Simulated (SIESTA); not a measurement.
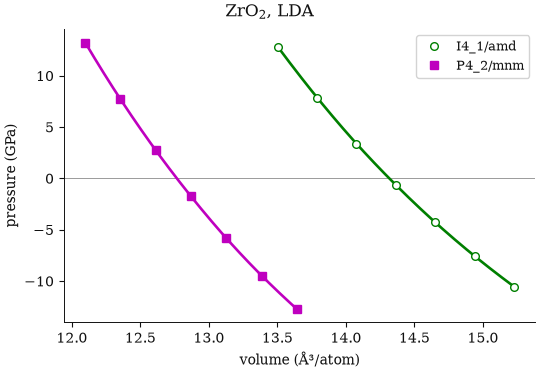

Figure. Pressure against volume, with one curve for each structure, for ZrO₂.

Settings that differ: I4_1/amd: k mesh 7×7×7; P4_2/mnm: k mesh 4×4×6.

The fitted equilibrium volumes, smallest first, are P4_2/mnm 12.765, I4_1/amd 14.316 Å³/atom. The fitted bulk moduli, smallest first, are I4_1/amd 194.0, P4_2/mnm 220.3 GPa. For I4_1/amd, the pressure falls from 12.82 GPa at volume 13.50 Å³/atom to −10.53 GPa at 15.23 Å³/atom, and changes sign near 14.32 Å³/atom. For P4_2/mnm, the pressure falls from 13.23 GPa at volume 12.10 Å³/atom to −12.72 GPa at 13.64 Å³/atom, and changes sign near 12.77 Å³/atom.

How it was computed, with SIESTA 5.4.2: DFT in numerical atomic orbitals with pseudopotentials, no spin polarisation; energies at scaled volumes of the given cell, shape and fractions fixed, counted from the fit's minimum, third-order Birch-Murnaghan fit. Level: LDA.

```
       setting                                                                     value
   occupations                                                               Fermi–Dirac
smearing width                                                                   0.05 eV
    potentials  PseudoDojo 0.4 standard, converted to PSML, two zetas on semicore shells
```

Caveats: mulliken charges of long orbitals; the atomic fractions, and in a volume scan the shape, are frozen while scaling, which makes layered, chain and framework solids too stiff.

Wall-clock times with 6 atoms in the input, where recorded: LDA single point (6 runs), 1.9 to 2.2 min each; LDA equation of state (2 runs), 13 to 14 min each. They ran on one thread of Arm Neoverse V1 or Arm Neoverse V2. This isn't a like-for-like benchmark. The hosts were shared, so the times are rough.
